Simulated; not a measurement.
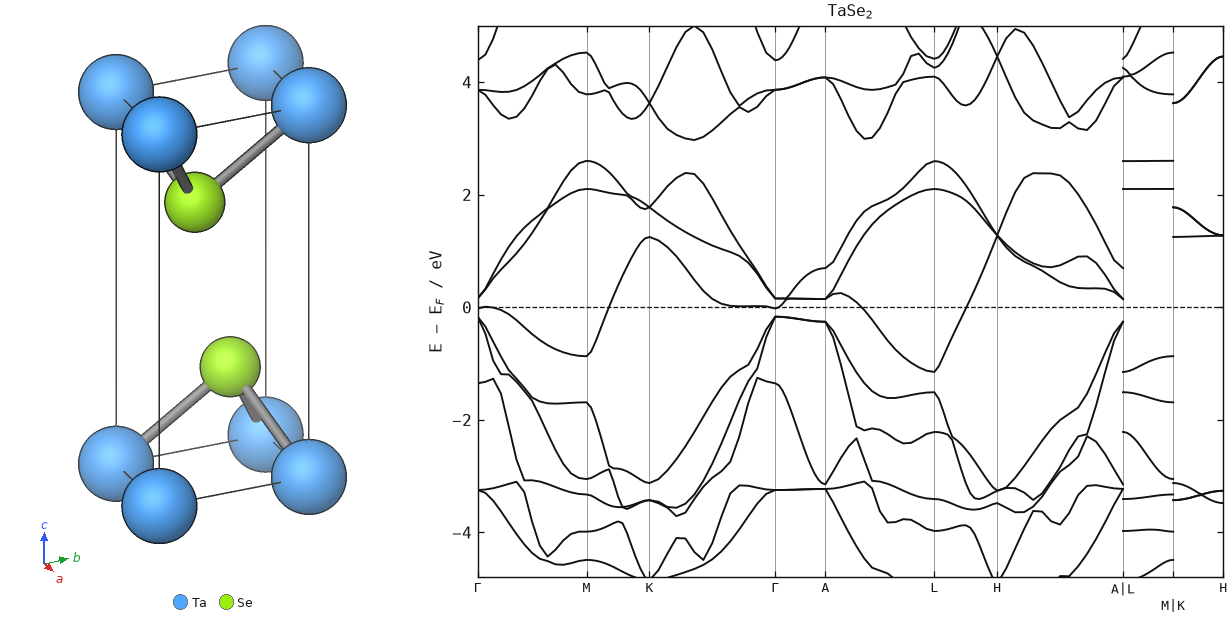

Band structure, beside the structure. Energies are counted from the Fermi level.

The material is CdI2-type TaSe₂, space group P-3m1 (No. 164), 3 atoms in the cell; a = 3.510 Å, c = 6.600 Å (hexagonal axes).

RPBE, built-in PAW, no spin polarisation, no spin-orbit coupling, 9×9×4 k mesh, 420 eV cutoff, Fermi-Dirac smearing of 0.05 eV.

Metal, semiconductor or insulator?

Answer. A metal: bands cross the Fermi level along this path.

An odd number of electrons without spin polarisation forces a metal. Spin-orbit coupling is left out, which matters for Ta and Se. The PAW data sets were made with another functional. The cell is at 3 GPa in this functional. The cell is a database's computed one. Bands are joined in order of energy, so crossings between the computed points show as kinks or gaps.

Cost: the RPBE band structure behind this (3 atoms in its input) took 5.5 s of wall time on 2 threads of Arm Neoverse V1, with a peak memory of 0.39 GiB. The host was shared with other jobs. The program was a development build.
